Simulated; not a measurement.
System: Li₂S, space group Fm-3m (No. 225).

Input of the run:
```
crystal:
  lattice:
    - [0.0, 2.8337082081, 2.8337082081]
    - [2.8337082081, 0.0, 2.8337082081]
    - [2.8337082081, 2.8337082081, 0.0]
  atoms:
    - { symbol: Li, position: [0.25, 0.25, 0.25] }
    - { symbol: Li, position: [0.75, 0.75, 0.75] }
    - { symbol: S, position: [0.0, 0.0, 0.0] }
basis:
  ecutwfc: 420
kpoints:
  mp_grid: { grid: [8, 8, 8] }
hamiltonian:
  xc: pbe
scf:
  occupations: { method: fixed }
output:
  eigenvalues: true
phonons:
  method: dfpt
  dielectric: true
  rigid_motions: translations
  eigenvectors: true
```

Launched with:
```bash
dft run input.yaml --threads 1 --pin off --max-ram 1228MiB --backend cpu --events-out ev --progress --plain --runs-dir out
```

Computed with an electronic-structure code: infrared-active and silent optical phonons at the zone centre of an insulator with atoms at rest in the given cell, intensity summed over the level, zero macroscopic field, imaginary frequencies are negative; PAW. Level: PBE, no spin polarisation.

| setting | value |
| --- | --- |
| wave cutoff | 420 eV |
| k mesh | 8×8×8 |
| occupations | fixed |
| volume relative to the relaxed cell | 0.98 |

Describe the result: the infrared spectrum of the zone-centre phonons.

The strongest infrared line is at 330.8 cm⁻¹, the only infrared-active level.

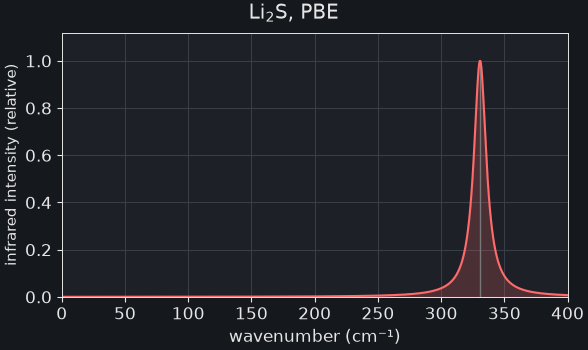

Lines are broadened by Lorentzians of 12 cm⁻¹ full width; the spectrum is scaled to its strongest line. These are zero-field (TO) frequencies; inactive modes don't show.

The PBE phonon run behind this took 61 s (wall time) on one thread (processor not recorded). The program was a development build.
